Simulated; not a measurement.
System: In2O3.

Input

```
crystal:
  lattice:
    - [2.6694977118, 1.4049241976, 4.8038295573]
    - [-2.9055953326, 1.8138572724, 4.8038295573]
    - [0.2360976208, -3.2187814699, 4.8038295573]
  atoms:
    - { symbol: In, position: [0.357202137, 0.357202137, 0.357202137] }
    - { symbol: In, position: [0.142797863, 0.142797863, 0.142797863] }
    - { symbol: In, position: [0.642797863, 0.642797863, 0.642797863] }
    - { symbol: In, position: [0.857202137, 0.857202137, 0.857202137] }
    - { symbol: O, position: [0.5465056545, 0.9534943455, 0.25] }
    - { symbol: O, position: [0.25, 0.5465056545, 0.9534943455] }
    - { symbol: O, position: [0.9534943455, 0.25, 0.5465056545] }
    - { symbol: O, position: [0.4534943455, 0.0465056545, 0.75] }
    - { symbol: O, position: [0.75, 0.4534943455, 0.0465056545] }
    - { symbol: O, position: [0.0465056545, 0.75, 0.4534943455] }
basis:
  ecutwfc: 520.0
kpoints:
  mp_grid: { grid: [6, 6, 6] }
hamiltonian:
  xc: pbe
scf:
  occupations: { method: gaussian, width: 0.05 }
output:
  forces: true
  stress: true
  eigenvalues: true
  write_density: true
  write_potential: true
  elf: true
  volumetric_format: npy
```

Run with:

```sh
dft run input.yaml --threads 2 --pin off --max-ram 4096MiB --backend cpu --events-out ev --progress --plain --runs-dir out
```

Below, planes, directions and counts refer to the conventional cell (a = 5.22 Å, b = 5.59 Å, c = 5.67 Å, α = 63.18°, β = 64.00°, γ = 66.44°).

Space group P-1; changed on purpose from its base cell (engineering shear strain xy -0.1467, normal strain along z -0.0233); not relaxed (largest force 1.3 eV/Å); computed pressure about 6 GPa in this cell.

Theory: DFT PBE, scalar-relativistic, plane waves, PAW.

What can the converged valence pseudo-density and electron localisation function tell about the bonding?

Answer. In–O (2.02 Å): ρ is about 0.7 e/Å³ halfway; the ELF peaks at about 0.80 in the valence shell of O, 0.6 Å from its nucleus, and is about 0.20 at the midpoint (no shared electron pair shows on this line).
In–O (2.13 Å): ρ is about 0.55 e/Å³ halfway; the ELF peaks at about 0.80 in the valence shell of O, 0.6 Å from its nucleus, and is about 0.15 at the midpoint (no shared electron pair shows on this line).
In–O (2.18 Å): ρ at the midpoint is about 0.5 e/Å³; the ELF peaks at about 0.80 in the valence shell of O, 0.6 Å from its nucleus, and is about 0.15 at the midpoint (no localised pair shows between them).

Does the calculation make it a metal, or give it a gap?

Answer. It is gapped, with a Kohn–Sham gap of 0.92 eV at the computed k-points, an upper bound to the gap of this method.

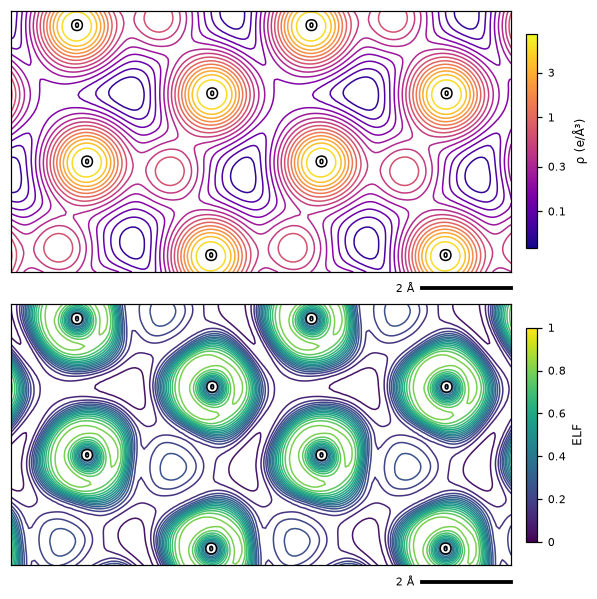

Computed valence pseudo-density and electron localisation function on the (001) plane of the conventional cell, in this order. Atoms just off the plane (In, 0.9 Å away) can leave unmarked features too.

In a PAW calculation such maps are meaningful between the atoms, not at the nuclei.

Cost: the PBE single point behind this (10 atoms in its input) needed 38 s on 2 threads of Intel Xeon Platinum 8375C (Ice Lake), with a peak memory of 0.99 GiB. The host was shared with other jobs. The program was a development build.
